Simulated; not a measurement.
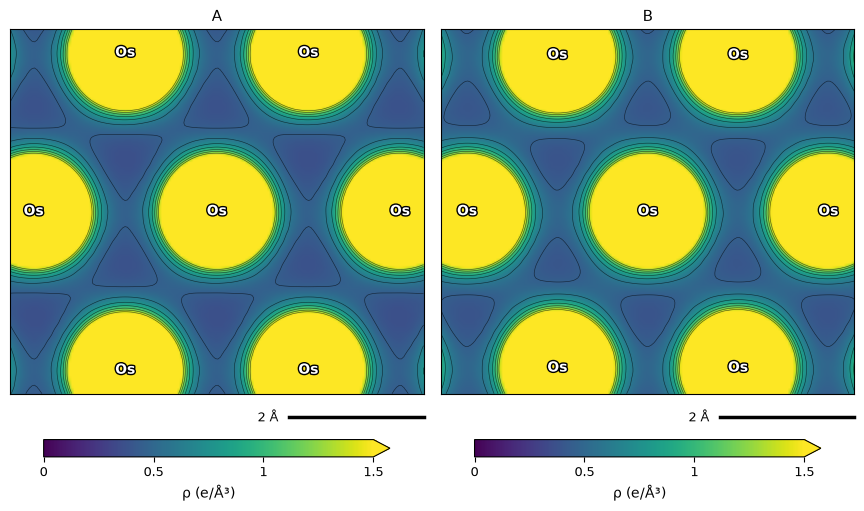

Os. The valence electron density of two cells that differ in size, on the (001) plane of each (indices in the axes of the calculation cell), at one length scale and on one colour scale: A has 13.7 Å³ an atom and B 13.1.

Computed with Kohn-Sham DFT of a periodic cell, LC-wPBE, built-in PAW.

In a PAW calculation such maps are meaningful between the atoms, not at the nuclei.

Question: What does the compression do to the bonding and the properties?

Answer: From the larger cell to the smaller, one Os–Os contact goes from 2.72 to 2.68 Å, and the density at its midpoint from 0.47 to 0.5 e/Å³; the pressure goes from −8 to 14 GPa.

Cost: two timed runs behind this (LC-wPBE single point; inputs of 2 atoms) took 13 s of wall time each, on 2 threads of Arm Neoverse V1. The hosts were shared, so the times are rough. The program was a development build.
